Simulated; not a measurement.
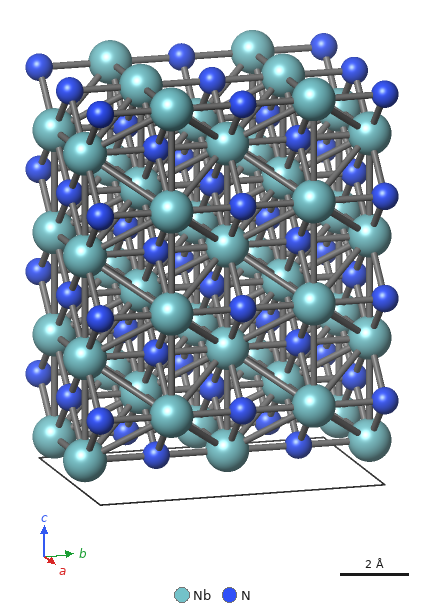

Reference structure: a (1 1 0) slab of NbN as cut from the relaxed bulk. The picture is a ball-and-stick view of the 2 × 2 repeat of the cell, outlined in the plane, without the vacuum, seen slightly off an axis.

Method: DFT PBEsol, scalar-relativistic, plane waves, PAW. Set-up: plane-wave cutoff 420 eV; occupations gaussian; smearing width 0.1 eV; no spin polarisation. The k-mesh is chosen for each cell (11×8×22, 11×8×1).

Now this is done to it. The atoms of the slab are relaxed at the bulk's in-plane cell.

The input:
```yaml
crystal:
  lattice:
    - [3.0974787948, 0.0, 0.0]
    - [0.0, 4.3804965207, 0.0]
    - [0.0, 0.0, 25.8411757817]
  atoms:
    - { symbol: Nb, position: [0.5, 0.0, 0.2902344717] }
    - { symbol: "N", position: [0.5, 0.5, 0.2902344717] }
    - { symbol: Nb, position: [0.0, 0.5, 0.3501674798] }
    - { symbol: "N", position: [0.0, 0.0, 0.3501674798] }
    - { symbol: Nb, position: [0.5, 0.0, 0.4101004879] }
    - { symbol: "N", position: [0.5, 0.5, 0.4101004879] }
    - { symbol: Nb, position: [0.0, 0.5, 0.470033496] }
    - { symbol: "N", position: [0.0, 0.0, 0.470033496] }
    - { symbol: Nb, position: [0.5, 0.0, 0.529966504] }
    - { symbol: "N", position: [0.5, 0.5, 0.529966504] }
    - { symbol: Nb, position: [0.0, 0.5, 0.5898995121] }
    - { symbol: "N", position: [0.0, 0.0, 0.5898995121] }
    - { symbol: Nb, position: [0.5, 0.0, 0.6498325202] }
    - { symbol: "N", position: [0.5, 0.5, 0.6498325202] }
    - { symbol: Nb, position: [0.0, 0.5, 0.7097655283] }
    - { symbol: "N", position: [0.0, 0.0, 0.7097655283] }
basis:
  ecutwfc: 420
kpoints:
  mp_grid: { grid: [11, 8, 1] }
hamiltonian:
  xc: pbesol
scf:
  occupations: { method: gaussian, width: 0.1 }
output:
  forces: true
  eigenvalues: true
  write_density: true
  write_potential: true
  elf: true
  volumetric_format: npy
relax:
  adjacent_minimum: "off"
  f_tol: 0.02
  max_steps: 60
efield:
  axis: 3
  dipole_correction: true
  ramp_width: 0.04
```

Command:
```bash
dft run input.yaml --threads 2 --pin off --max-ram 5120MiB --backend cpu --events-out ev --progress --plain --runs-dir out
```

**What does the calculation give for the changed structure?**

The surface energy (mean of the two faces) falls from 2.92 to 2.35 J/m². The top spacing, between the NbN and NbN planes, goes from 1.55 to 1.41 Å (−9.0 %), the bottom one (NbN to NbN) from 1.55 to 1.41 Å (−9.0 %). The top plane rumples by 0.27 Å. The cell stays as it was. The largest moves relative to the structure's centre, 0.22 Å, are those of Nb3 and Nb13. Nb13 goes along the normal (+c). By element the largest moves are Nb 0.22 Å, N 0.15 Å. Some distances before and after: Nb–Nb 3.097 → 2.920 to 3.264 Å, N–Nb 2.190 → 2.087 to 2.242 Å.

The changed structure in the same view:

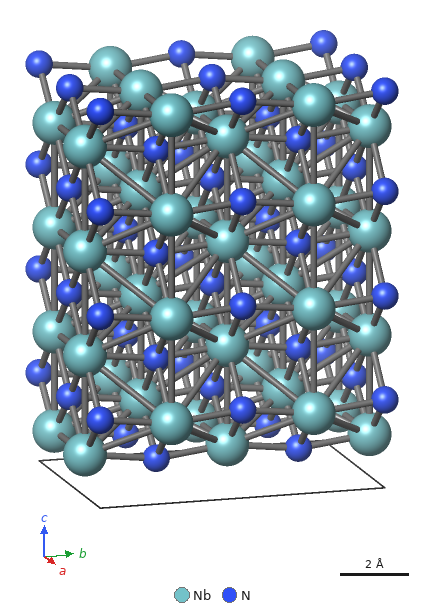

Wall-clock times, where recorded: PBEsol single point (2 runs, 2 to 16 atoms), 5.4 to 79 s each; PBEsol relaxation (16 atoms), 8.5 min. They ran on 2 threads of Arm Neoverse V2. This isn't a like-for-like benchmark. The hosts were shared with other jobs. The program was a development build.
